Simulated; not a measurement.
The calculation's input:

```
crystal:
  lattice:
    - [4.989087772, 0.0, 0.0]
    - [-2.494543886, 4.3206767523, 0.0]
    - [0.0, 0.0, 2.87331344]
  atoms:
    - { symbol: Ti, position: [0.66666667, 0.33333333, 0.5] }
    - { symbol: Ti, position: [0.33333333, 0.66666667, 0.5] }
    - { symbol: Ti, position: [0.0, 0.0, 0.0] }
    - { symbol: O, position: [0.60555924, 0.60555924, 0.0] }
    - { symbol: O, position: [0.39444076, 0.0, 0.0] }
    - { symbol: O, position: [0.0, 0.39444076, 0.0] }
basis:
  ecutwfc: 420
kpoints:
  mp_grid: { grid: [12, 12, 12] }
hamiltonian:
  xc: pbe
scf:
  occupations: { method: gaussian, width: 0.1 }
output:
  forces: true
  stress: true
  eigenvalues: true
  write_density: true
  write_potential: true
  elf: true
  volumetric_format: npy
relax:
  adjacent_minimum: "off"
  f_tol: 0.01
  max_steps: 80
  cell: { stress_tol: 0.05 }
```

Run with:

```sh
dft run input.yaml --threads 4 --pin off --max-ram 9216MiB --backend cpu --events-out ev --progress --plain --runs-dir out
```

Below, planes, directions and counts refer to the conventional cell (a = 5.02 Å, b = 5.02 Å, c = 2.87 Å, α = 90.00°, β = 90.00°, γ = 120.00°).

The fields are those of the run's last geometry, not of the input's.

Space group P-62m; a cell that goes back to a database of computed crystals (as listed there, or changed since), not necessarily the ambient phase; computed without spin polarisation.

Computed with an electronic-structure code, DFT PBE, scalar-relativistic, plane waves, PAW.

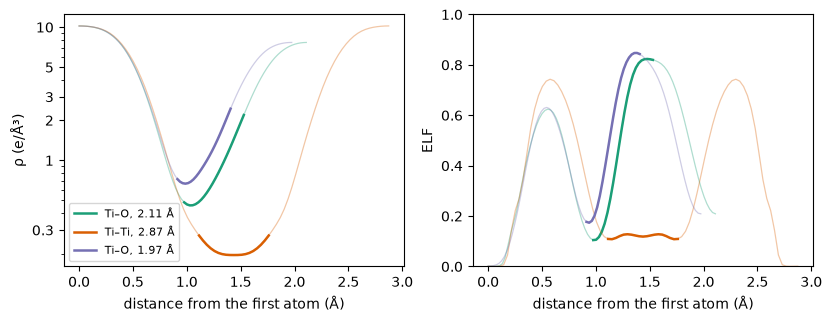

TiO. Valence charge density (pseudo) and ELF along straight lines between neighbouring atoms. Thin, pale parts lie inside the atomic spheres.

In a PAW calculation such maps are meaningful between the atoms, not at the nuclei.

Question: What can be read from the curves?

Answer: Ti–O (2.11 Å): the density is about 0.46 e/Å³ at the midpoint; the ELF peaks at about 0.80 in the valence shell of O, 0.6 Å from its nucleus, and is about 0.15 at the midpoint (no shared electron pair shows on this line).
Ti–Ti (2.87 Å): ρ at the midpoint is about 0.19 e/Å³; the ELF is about 0.10 at the midpoint (no shared electron pair shows on this line).
Ti–O (1.97 Å): ρ at the midpoint is about 0.67 e/Å³; the ELF peaks at about 0.85 in the valence shell of O, 0.6 Å from its nucleus, and is about 0.20 at the midpoint; no localised pair shows between them.
